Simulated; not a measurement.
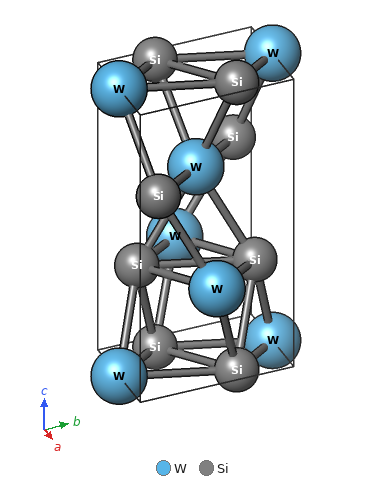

The figure gives a ball-and-stick picture of the atoms, viewed slightly off an axis. The lines enclose the conventional unit cell; boundary atoms appear with their images.

The cell is given by a = 4.58 Å, b = 4.58 Å, c = 6.61 Å, α = 90.00°, β = 90.00°, γ = 120.00°.

### What composition does the cell have?

Si2W. The cell holds 6 Si, 3 W, counting shared atoms by their share.

### What space-group symmetry does the structure have?

P6_422 (No. 181), with W on 3c and Si on 6i.

The initial geometry was a structure as deposited in the Crystallography Open Database, with elements exchanged, so it need not be a known form of the compound. Earlier steps of the study, as a rule a relaxation of our own, may have changed the cell and positions, so they can lie some per cent off the listed ones. It was run through an electronic-structure code as a DFT input.

Timing: the run behind this (9 atoms in its input, 3 SCF iterations) needed 3.4 min (wall time) on 2 threads of AMD EPYC (Zen 3), with a peak memory of 0.81 GiB. The host was shared with other jobs. The program was a development build.
